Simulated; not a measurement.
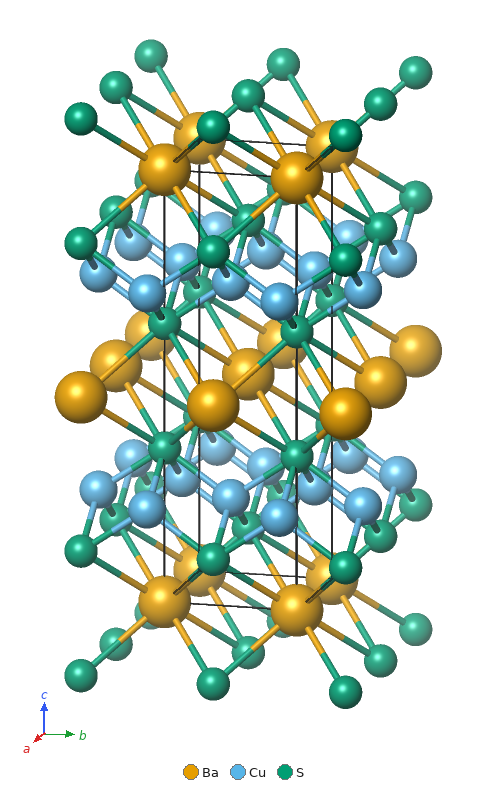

The crystal in a ball-and-stick representation, seen slightly off an axis. Lines trace the edges of the conventional unit cell. Bonded atoms from the next cells complete the picture.

BaCu2S2, ThCr₂Si₂ type, space group I4/mmm (No. 139), a = 4.042 Å, b = 4.042 Å, c = 13.142 Å, α = 90.00°, β = 90.00°, γ = 90.00°. The structure was taken from a structure listed in the Materials Project. The cell was then strained or its atoms displaced on purpose. It was run through an electronic-structure code as a DFT input.

This one geometry was computed with an electronic-structure code (DFT, plane waves, PAW) at three levels of theory: r2SCAN, PBE and HSE06. It was relaxed with r2SCAN and then strained.

How does the band gap change with the level of theory?

PBE: a gap of 0.66 eV, direct; r2SCAN: a gap of 0.86 eV, direct; HSE06: a gap of 1.57 eV, direct.

Collect the results in a table.

| level | cutoff (eV) | k-mesh of the run's cell | gap (eV) | pressure (GPa) |
| --- | --- | --- | --- | --- |
| r2SCAN | 500 | 10×10×10 | 0.86 | -6.4 |
| PBE | 420 | 10×10×10 | 0.66 | -5.2 |
| HSE06 | 420 | 6×6×6 | 1.57 | -5.1 |

Gaps are taken on the k-mesh or band path of each run.

Wall-clock times with 5 atoms in the input: PBE single point, 9.2 s; r2SCAN single point, 19 s; HSE06 single point, 5.5 min. They ran on 4 threads of Arm Neoverse V1. Each time covers all that its run computed. The hosts were shared, and the program was a development build.
